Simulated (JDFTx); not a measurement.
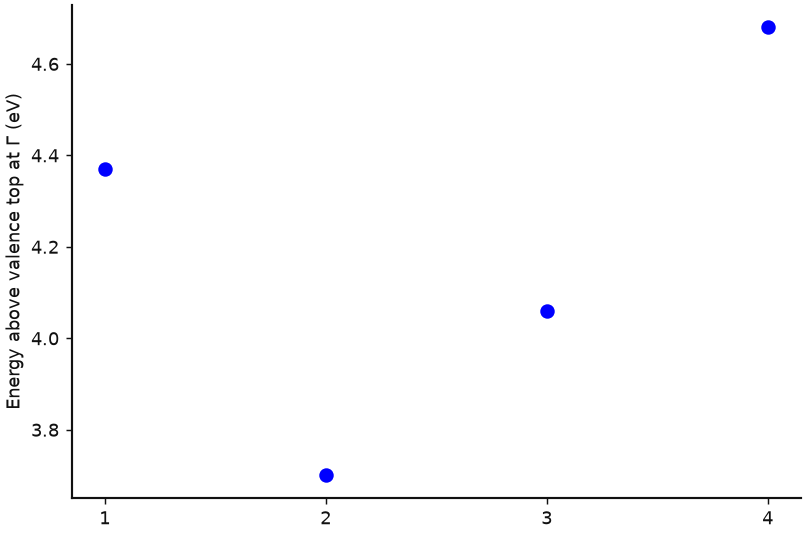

Lowest conduction level at Γ, counted from the valence-band top at Γ, by several methods on one cell of rocksalt KI, space group Fm-3m, 2 atoms in the primitive cell, volume scaled by a factor 0.96; cubic a = 6.970 Å. All runs are without spin-orbit coupling and carry no moments.

> Which column is which method? They are RPBE, PBE, r2SCAN and LDA.

1 is RPBE; 2 is LDA; 3 is PBE; 4 is r2SCAN.

| method | program | Γ (eV) |
| --- | --- | --- |
| LDA | JDFTx | 3.70 |
| PBE | JDFTx | 4.06 |
| RPBE | JDFTx | 4.37 |
| r2SCAN | JDFTx | 4.68 |

Settings. LDA: PseudoDojo-SR-LDA-0.4.1-standard with smoothed tails, 7×7×7 k mesh, 980 eV cutoff, Fermi-Dirac smearing of 0.05 eV (JDFTx 1.7.0 (patched build)). PBE: PseudoDojo-SR-PBE-0.5-standard with smoothed tails, 7×7×7 k mesh, 1007 eV cutoff, Fermi-Dirac smearing of 0.05 eV (JDFTx 1.7.0 (patched build)). RPBE: PseudoDojo-SR-PBE-0.5-standard, 7×7×7 k mesh, 1007 eV cutoff, Fermi-Dirac smearing of 0.05 eV (JDFTx). r2SCAN: SG15-PBE-1.2 with smoothed tails, 4×4×4 k mesh, 1088 eV cutoff, Fermi-Dirac smearing of 0.05 eV (JDFTx 1.7.0 (patched build)).

These are four of the 7 methods that were run on this cell. Runs that lie over 0.07 eV from the median of the programs for their method weren't drawn. Spin-orbit coupling is left out, which matters for I. LDA, GGA and most meta-GGA functionals understate gaps. RPBE and r2SCAN: the potentials were made for another functional. r2SCAN: the k mesh is coarse.

Wall times with 2 atoms in the input: LDA equation of state, 2.3 min; PBE equation of state, 2.7 min; RPBE equation of state, 2.8 min; r2SCAN equation of state, 15 min. They ran on one thread of Arm Neoverse V1 or Intel Xeon Platinum 8375C (Ice Lake). Launch command: `jdftx -c 1 -i KI.in -o KI.out`. The times give a sense of scale, and aren't a controlled comparison. The hosts were shared, so the times are rough.
